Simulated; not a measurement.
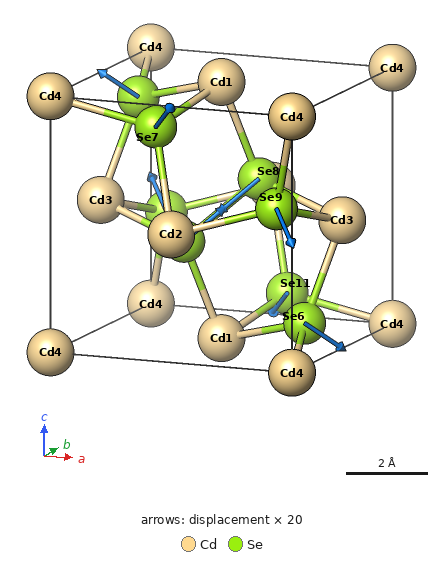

A relaxation of solid CdSe₂ (a generated structure, set up in Pa-3). The starting structure is drawn; blue arrows show the displacements (the part carried along by the change of the cell is left out), magnified 20 times.

A ball-and-stick model of the cell of the calculation, seen slightly off an axis.

Case: Zn → Cd on all its sites, cell and atoms relaxed.

All numbers below come from DFT PBEsol, scalar-relativistic, plane waves, PAW. (plane-wave cutoff 420 eV; k-point mesh 6 × 6 × 6; occupations gaussian; smearing width 0.02 eV; no spin polarisation; cell and atoms relaxed; force threshold 0.01 eV/Å; at most 60 steps)

Describe the change and its energy.

Answer. Over 4 accepted moves (5 points after the start) the energy falls by 30.8 meV per atom. Largest force component: 0.52 eV/Å at the start, 0.0002 eV/Å at the end. Pressure: 2.52 GPa at the start and −0.01 GPa at the end. The SCF was repeated once at an unchanged geometry on a basis and grid sized afresh for the cell, which shifted the energy by 0.2 meV per atom at most. The largest moves relative to the cell, 0.069 Å, are those of Se atoms. Cd stays in place. Cell: a = b = c 6.489 → 6.605 Å (+1.8 %). Volume +5.5 %. Near-neighbour distances that change, for instance: Se–Se 2.472 → 2.378 Å, Cd–Se 2.725 → 2.791 Å. The space group stays Pa-3 (No. 205).

Timing: the PBEsol cell relaxation behind this (12 atoms in its input) took 7.9 min of wall time on 2 threads of AMD EPYC (Zen 3), with a peak memory of 1.1 GiB. Launch command: `dft run input.yaml --threads 2 --pin off --max-ram 5120MiB --backend cpu --events-out ev --progress --plain --runs-dir out`. The host was shared with other jobs. The program was a development build.
